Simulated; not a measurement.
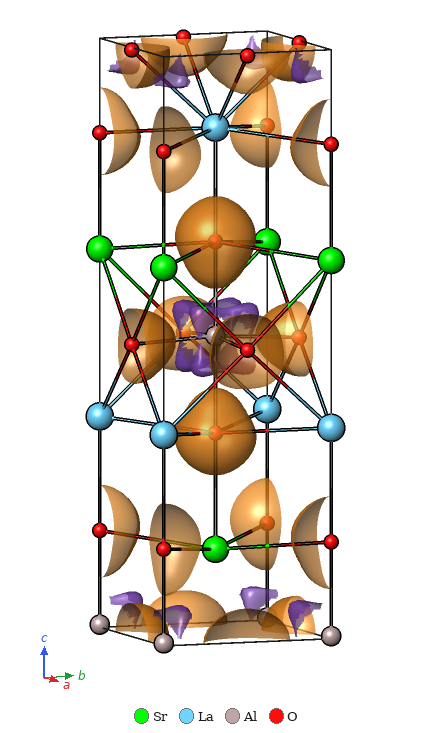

Figure. SrLaAlO$_{4}$. Bonding charge density, ρ(crystal) − Σ ρ(neutral atoms): orange surfaces at +0.08 and purple ones at −0.08 e/Å³, in the conventional cell seen slightly off an axis (the regions close to the nuclei are left out). Cores are masked to 1.0 Å (Sr), 1.0 Å (La), 0.8 Å (Al) and 0.6 Å (O).

Space group I4mm. The cell comes from a database of computed structures, not from a measurement.

All numbers below come from DFT PBE, scalar-relativistic, plane waves, PAW.

Core electrons are frozen (PAW), so the fields are smoothed inside the atomic spheres.

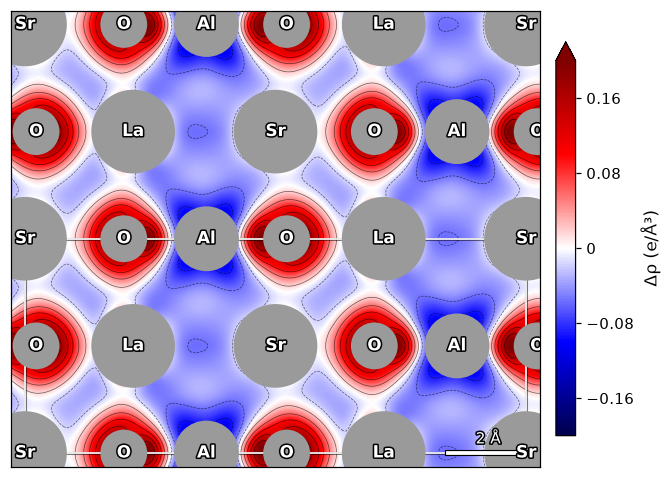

The same field as a map on the (110) plane of the conventional cell, with grey discs over the atomic cores.

Read the map: where is density gained and where lost?

Answer. Al–O (1.90 Å): Δρ is +0.09 e/Å³ at the midpoint (close to a masked core, so read it with care) (this contact isn't in the plane drawn).
- La–O (2.44 Å): Δρ is +0.02 e/Å³ at the midpoint (close to a masked core, so read it with care).
- O–Sr (2.48 Å): Δρ is +0.016 e/Å³ at the midpoint (close to a masked core, so read it with care).
- Al–Sr (3.20 Å): Δρ is −0.05 e/Å³ at the midpoint.
- Over the whole cell, outside the masked cores, the largest gain, 0.23 e/Å³, lies 0.7 Å from an oxygen nucleus and 1.2 Å from an aluminium one, and the largest loss lies at the edge of the masked core of Al.
- The rearranged charge, half the integral of |Δρ|, is about 0.27 e an atom.
- Bader charges: Sr +1.54, La +2.03, Al +2.54 and O −1.56 to −1.47 e.

The run behind this (7 atoms in its input) took 54 s of wall time on 2 threads of Arm Neoverse N1, with a peak memory of 0.43 GiB. Launch command: `dft run input.yaml --threads 2 --pin off --max-ram 4096MiB --backend cpu --events-out ev --progress --plain --runs-dir out`. The host was shared, so the time is rough. The program was a development build.
